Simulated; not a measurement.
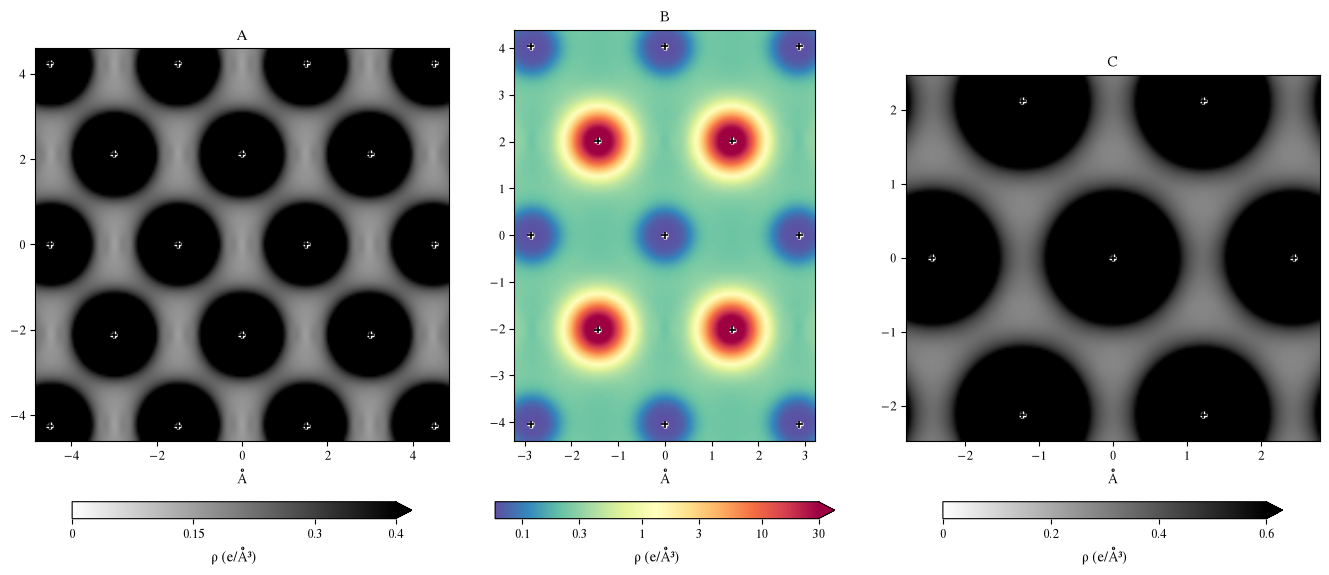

The valence charge density (pseudo) of 3 systems, each on a plane through atoms (crosses mark nuclei in the plane).

Method: DFT PBEsol, scalar-relativistic, plane waves, PAW.

System 1: Ni, the (111) plane of the conventional cell. Space group Fm-3m; spin-polarised.

```
CELL_PARAMETERS angstrom
3.46315 0.00000 0.00000
0.00000 3.46315 0.00000
0.00000 0.00000 3.46315
ATOMIC_POSITIONS crystal
Ni 0.00000 0.00000 0.00000
Ni 0.50000 0.50000 0.00000
Ni 0.50000 0.00000 0.50000
Ni 0.00000 0.50000 0.50000
```

System 2: ZnCu, the (101) plane of the conventional cell. Space group Pm-3m; changed on purpose from its base cell (volume × 1.10); computed pressure about −10 GPa in this cell; computed without spin polarisation.

```
Zn Cu
1.0
     3.00175    0.00000    0.00000
     0.00000    3.00175    0.00000
     0.00000    0.00000    3.00175
Zn Cu
1 1
Direct
  0.50000 0.50000 0.50000
  0.00000 0.00000 0.00000
```

System 3: AlNi, the (110) plane of the standardised cell. Space group P4/mmm; a cell that goes back to a database of computed crystals (as listed there, or changed since), not necessarily the ambient phase; computed without spin polarisation.

```yaml
crystal:
  lattice:
    - [2.02133, -2.02135, 0.00000]
    - [2.02133, 2.02135, 0.00000]
    - [0.00000, 0.00000, 2.86941]
  atoms:
    - { symbol: Al, position: [0.00000, 0.00000, 0.00000] }
    - { symbol: Ni, position: [0.50000, 0.50000, 0.50000] }
```

Match each panel to its system.

Answer. Panel A is system 2, ZnCu: the plane holds Zn and Cu. Zn–Cu (2.60 Å): ρ is about 0.24 e/Å³ halfway. Panel B is system 3, AlNi: the plane holds Al and Ni. Al–Ni (2.48 Å): ρ at the midpoint is about 0.31 e/Å³. Panel C is system 1, Ni: the plane holds Ni. Ni–Ni (2.45 Å): ρ at the midpoint is about 0.35 e/Å³.

Wall time of the runs: PBEsol single point (2 runs), 2.3 to 9.8 s each on one thread of Intel Xeon 6975P-C (Granite Rapids); PBEsol cell relaxation (2 atoms), 1.9 min on one thread of Intel Xeon Platinum 8259CL (Skylake/Cascade Lake). Launch command: `dft run input.yaml --threads 1 --pin off --max-ram 2560MiB --backend cpu --events-out ev --progress --plain --runs-dir out`. The times give a sense of scale, and aren't a controlled comparison. The hosts were shared, so the times are rough. The program was a development build.
